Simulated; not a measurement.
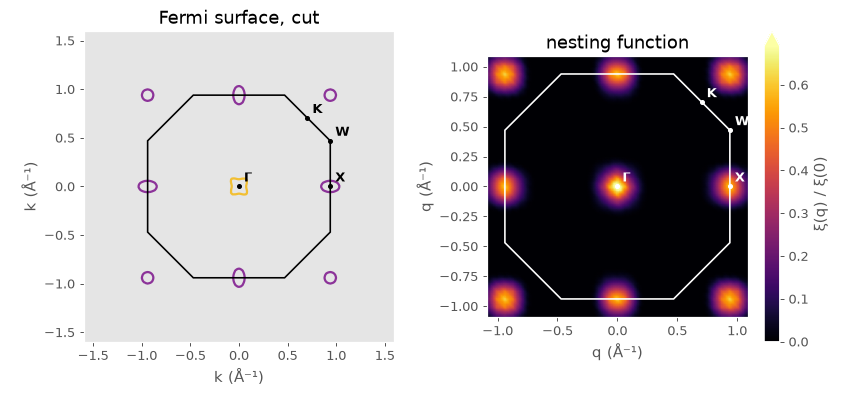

Li3Bi (Fm-3m): a cut of the Fermi surface and the nesting function ξ(q) = Σ δ(ε_k) δ(ε_k+q) over all sheets (each δ a Gaussian as wide as the level changes between mesh points, at least 0.03 eV; heights depend on it), both in the plane through Γ, X and W.

All numbers here come from DFT LDA, spin-orbit coupling, plane waves, PAW; levels and slopes on a dense k mesh at the converged density. Non-magnetic. With an inversion centre and no moment every band is doubly degenerate; a pair is shown and named once. Mesh 28×28×28, interpolated with the band slopes. Unrelaxed database geometry. The cell comes from a database of computed structures, not from a measurement.

Where does the nesting function have its highest maximum apart from q = 0?

Answer. The highest maximum lies at X, at q = (−0.50, 0.00, −0.50) in units of the primitive reciprocal vectors. It reaches 0.63 of the value at q = 0, against a mean of 0.01. A peak of ξ alone doesn't prove an instability there.

Semilocal functionals overstate band overlaps, so a small overlap like this can be a small gap in truth. Necks and pockets thinner than about two mesh steps aren't resolved, so separate pockets may in truth be joined.

Run time: the run behind this (4 atoms in its input) took 5 min (wall time) on one thread of Intel Xeon Platinum 8259CL (Skylake/Cascade Lake). Command: `dft run input.yaml --threads 1 --pin off --max-ram 3072MiB --backend cpu --events-out ev --progress --plain --runs-dir out`. The host was shared, so the time is rough. The program was a development build.
